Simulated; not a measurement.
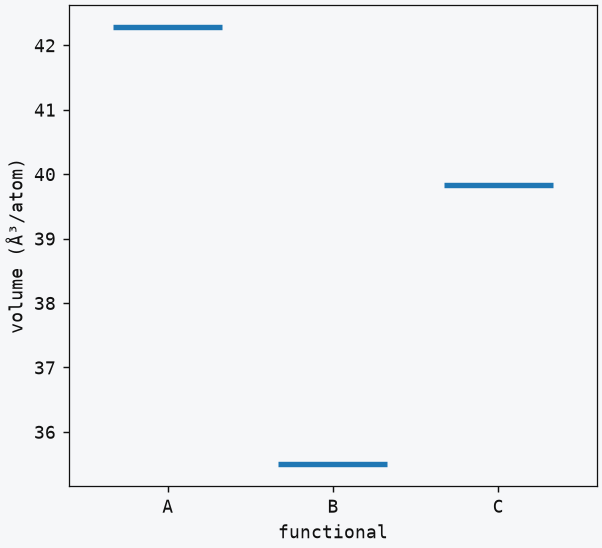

Plotted: volume by functional for CsBr, space group Pm-3m (No. 221). The labels are replaced by letters. In alphabetical order the cases are: LDA; PBE; PBE+D3(BJ).

The given structure:
```yaml
crystal:
  lattice:
    - [4.28600, 0.00000, 0.00000]
    - [0.00000, 4.28600, 0.00000]
    - [0.00000, 0.00000, 4.28600]
  atoms:
    - { symbol: Cs, position: [0.00000, 0.00000, 0.00000] }
    - { symbol: Br, position: [0.50000, 0.50000, 0.50000] }
```

Computed with an electronic-structure code: volume and cell lengths of one structure relaxed by several density functionals; plane waves with PAW datasets, Γ-centred k mesh. All runs: no spin polarisation.

| setting | value |
| --- | --- |
| occupations | Gaussian |
| smearing width | 0.02 eV |

The space group named is that of the starting cell.

Which letter stands for which functional?

Answer. A: PBE (42.3 Å³/atom); B: LDA (35.5 Å³/atom); C: PBE+D3(BJ) (39.8 Å³/atom).

Time and hardware: 3 of the runs behind this (inputs of 2 atoms) took 6.5 to 8.9 s of wall time each, on one thread of Arm Neoverse V1 or Intel Xeon Platinum 8488C (Sapphire Rapids). The hosts were shared with other jobs. The program was a development build.
